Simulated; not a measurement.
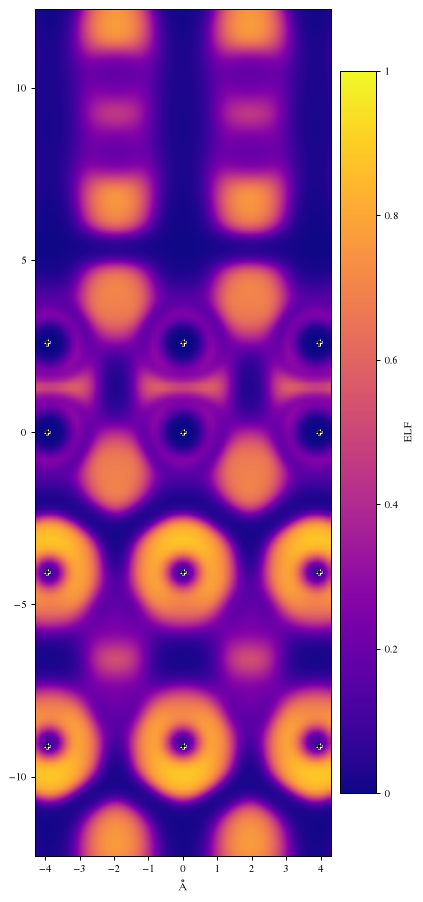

The ELF on a plane through atoms (crosses mark nuclei in the plane).

Theory: DFT r2SCAN, scalar-relativistic, plane waves, PAW.

Candidates:
A. InSe, a = 3.95 Å, b = 3.95 Å, c = 23.90 Å, α = 90.00°, β = 90.00°, γ = 120.00°. Space group R3m; changed on purpose from its base cell (functional r2SCAN, strained and moved within the space group); not relaxed (largest force 1.3 eV/Å); computed pressure about 7 GPa in this cell.
B. BaHg, a = 4.39 Å, b = 4.39 Å, c = 3.97 Å, α = 90.00°, β = 90.00°, γ = 90.00°. Space group P4/mmm; a structure from a database of computed crystals, not necessarily the ambient phase; changed on purpose from its base cell (strain +0.050 along x and y, -0.050 along z, atoms carried along).

Q: Which system is this?

A: Candidate A: InSe on the (100) plane of the conventional cell, which holds In and Se. In–In (2.61 Å): the ELF is about 0.50 at the midpoint.

Of two timed runs behind this (r2SCAN single point; inputs of 2 to 4 atoms), the shorter needed 21 s of wall time and the longer 1.7 min, on one thread (processor not recorded). The program was a development build.
